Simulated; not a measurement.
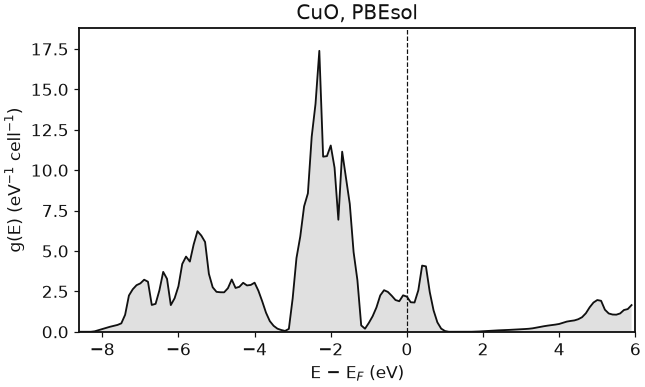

Density of states. Energies are counted from the Fermi level.

Structure: CuO, space group C2/c (No. 15), 4 atoms in the primitive cell; a = 2.90 Å, b = 2.90 Å, c = 5.13 Å, α = 97.69°, β = 97.69°, γ = 72.31°.

Method: PBEsol, all-electron LAPW, no spin polarisation, no spin-orbit coupling, 10×10×5 k mesh in the self-consistent step, Fermi-Dirac smearing of 0.05 eV.

What is the density of states at the Fermi level?

Answer. It is a metal. The density of states at the Fermi level is about 2 per eV and cell (mean within 0.25 eV), or 0.5 per atom.

The density of states comes from the program's own step for it, whose mesh and broadening can differ from those of the self-consistent step. The run has no spin polarisation, though such a crystal can be magnetic. Semilocal functionals often make such compounds metallic where correlation or magnetic order opens a gap, which also shifts bond lengths. The k mesh is thin for a metal, so its Fermi level is uncertain.

Timing: the run behind this (4 atoms in its input) took 24 s of wall time on 2 threads of Intel Xeon 6975P-C (Granite Rapids), with a peak memory of 0.8 GiB. The host was shared, so the time is rough. The program was a development build.
